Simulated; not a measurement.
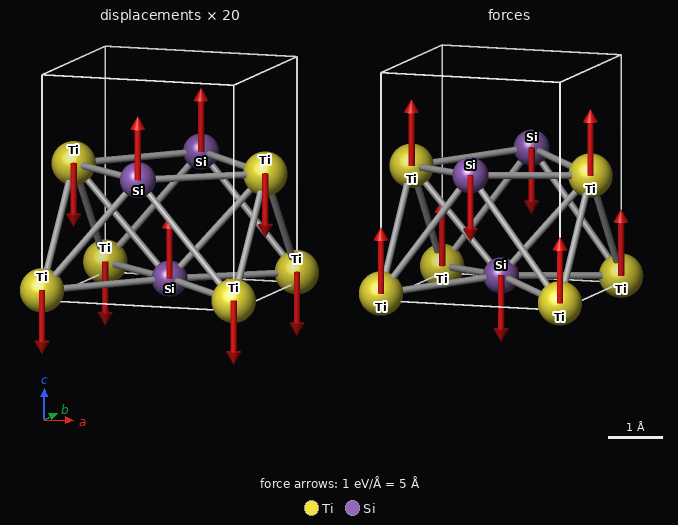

Left: a symmetric starting cell of TiSi, with red arrows for the displacements applied to it (without the part that the change of the cell carries along). Right: the displaced structure with the computed forces. Besides, the cell is strained by +1.0 % along c, −3.4 % along b, −6.6 % along a (volume −9.0 %). A ball-and-stick model of the conventional cell (2 times the calculation's cell), seen slightly off an axis. Lengths and directions refer to the drawn axes.

Theory: DFT PBEsol, scalar-relativistic, plane waves, PAW. Settings: plane-wave cutoff 420 eV; k-point mesh 12 × 16 × 16; occupations gaussian; smearing width 0.1 eV; no spin polarisation.

Where do the forces point?

Answer. Atoms are displaced by 0.06 Å relative to the cell: Si 0.06 Å along +c, Ti 0.06 Å along −c. No relaxation follows. The starting cell wasn't computed here and needn't be at equilibrium, so pressure and forces aren't due to the change alone. Among the bonded contacts that change: Si–Ti 2.823 → 2.664 Å, Si–Ti 2.622 → 2.494 Å, Si–Ti 2.899 → 2.930 Å, Ti–Ti 2.800 → 2.776 Å. The space group stays Amm2 (No. 38). The pressure is 13.6 GPa (not all of it need come from the change, since the unchanged cell can be under pressure at this level too). The principal stresses (compression positive) are 21.1 GPa along a, 15.0 GPa along b, 4.8 GPa along c. The largest forces, 0.25 eV/Å, act on Ti and Si; on the Ti atom it points along +c. The forces point straight back along the displacements (cosine −1.00).

The PBEsol single point behind this (2 atoms in its input) took 7.6 s of wall time on one thread (processor not recorded). Launch command: `dft run input.yaml --threads 1 --pin off --max-ram 1331MiB --backend cpu --events-out ev --progress --plain --runs-dir out`. The program was a development build.
